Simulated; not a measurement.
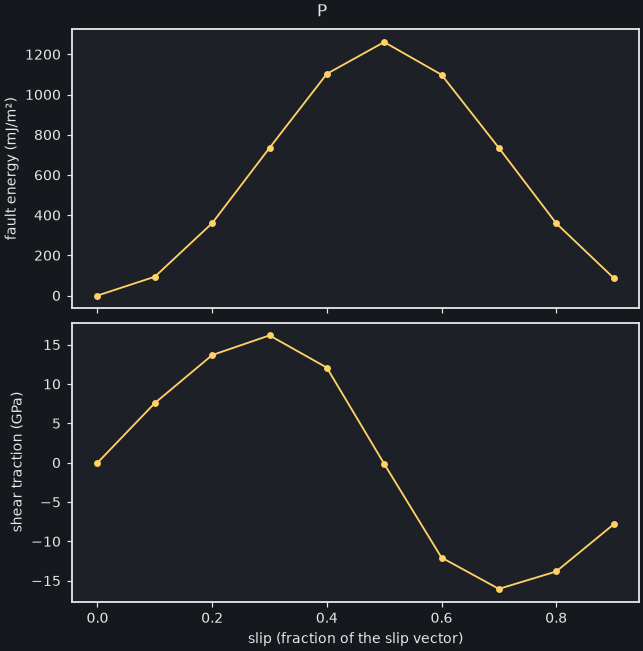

The figure shows the fault energy and shear traction against slip for P, space group P4/mmm (No. 123).

The given structure:
```yaml
crystal:
  lattice:
    - [-2.44927, 0.00000, -0.00535]
    - [0.00000, -2.44951, 0.00000]
    - [-0.01962, 0.00000, 9.64780]
  atoms:
    - { symbol: P, position: [0.00000, 0.00000, 0.87519] }
    - { symbol: P, position: [0.00000, 0.00000, 0.37519] }
    - { symbol: P, position: [0.00000, 0.00000, 0.12481] }
    - { symbol: P, position: [0.00000, 0.00000, 0.62481] }
```

Calculation: rigid slide of a crystal across a plane by tilting cell vector c, one fault a cell, unrelaxed, by plane-wave density functional theory with PAW datasets, free energies less that of the undisturbed cell; scalar-relativistic. Level: r2SCAN, no spin polarisation.

```
          setting                                       value
      wave cutoff                                      500 eV
           k mesh                                     24×24×6
      occupations                                    Gaussian
   smearing width                                     0.15 eV
          k shift                      (0, 0, 0) (mesh steps)
            start                                     relaxed
height of the cut               0 (fraction of cell vector c)
      slip vector  (1, 0) (multiples of cell vectors a and b)
```

Question: How high is the barrier to slip, and is there a metastable fault?

Answer: The highest fault energy among the points, a lower bound to the barrier to rigid slip along this vector, is 1260 mJ/m² at slip 0.5; no local minimum, hence no metastable fault, shows among the points.

Question: How does the shear traction vary with slip?

Answer: It goes from −0.01 GPa at slip 0.0 to −7.85 GPa at 0.9, not monotonically, with a high of 16.18 GPa at 0.3 and a low of −16.04 GPa at 0.7.

The computed values:

| slip (fraction of the slip vector) | fault energy (mJ/m²) | shear traction (GPa) |
| --- | --- | --- |
| 0.0 | 0.0 | −0.01 |
| 0.1 | 93.6 | 7.58 |
| 0.2 | 360.0 | 13.68 |
| 0.3 | 734.5 | 16.18 |
| 0.4 | 1102.9 | 12.08 |
| 0.5 | 1261.1 | −0.14 |
| 0.6 | 1098.5 | −12.06 |
| 0.7 | 734.7 | −16.04 |
| 0.8 | 359.6 | −13.83 |
| 0.9 | 88.1 | −7.85 |

Run times: 10 of the runs behind this (r2SCAN single point; inputs of 4 atoms) needed 15 to 18 s of wall time each (median 17 s), on 2 threads of AMD EPYC 9R45 (Zen 5). Launch command: `dft run input.yaml --threads 2 --pin off --max-ram 5120MiB --backend cpu --events-out ev --progress --plain --runs-dir out`. The hosts were shared, and the program was a development build.
